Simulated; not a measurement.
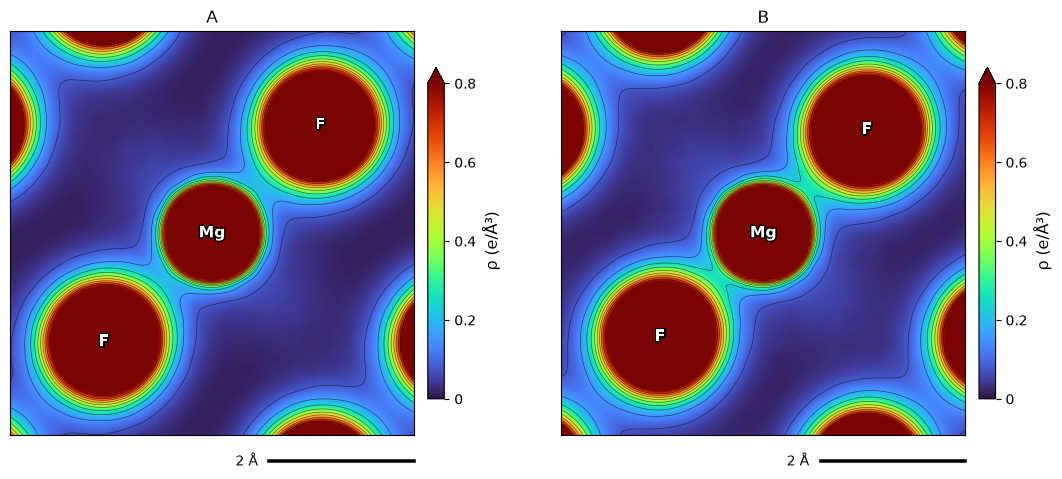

MgF2. The valence charge density (pseudo) of two cells that differ in size and shape, on the (001) plane of each (indices in the axes of the calculation cell), at one length scale and on one colour scale: A has 12.5 Å³ an atom and B 11.4.

Level of theory: DFT PBE, scalar-relativistic, plane waves, PAW.

Core electrons are frozen (PAW), and the valence fields are smoothed inside the atomic spheres.

The larger cell:

```yaml
crystal:
  lattice:
    - [4.87480, 0.00000, 0.00000]
    - [0.00000, 4.87475, 0.00000]
    - [0.00000, 0.00000, 3.16018]
  atoms:
    - { symbol: Mg, position: [0.50000, 0.50000, 0.50000] }
    - { symbol: Mg, position: [0.00000, 0.00000, 0.00000] }
    - { symbol: F, position: [0.80673, 0.19326, 0.50000] }
    - { symbol: F, position: [0.19327, 0.80674, 0.50000] }
    - { symbol: F, position: [0.30673, 0.30674, 0.00000] }
    - { symbol: F, position: [0.69327, 0.69326, 0.00000] }
```

The smaller cell: a = 4.696 Å, b = 4.700 Å, c = 3.093 Å, α = 90.00°, β = 90.00°, γ = 90.00°.

Question: What does the compression do to the bonding and the properties?

Answer: From the larger cell to the smaller, one Mg–F contact goes from 2.11 to 2.02 Å, and the density at its midpoint from 0.26 to 0.33 e/Å³; the pressure goes from −7 to 0.0 GPa; the Kohn–Sham gap goes from 6.3 eV to 6.8 eV.

Wall times with 6 atoms in the input: PBE fixed-volume relaxation, 17 s; PBE single point, 28 s. They ran on 2 threads (processor not recorded). Launch command: `dft run input.yaml --threads 2 --pin off --max-ram 5120MiB --backend cpu --events-out ev --progress --plain --runs-dir out`. The times give a sense of scale, and aren't a controlled comparison. The program was a development build.
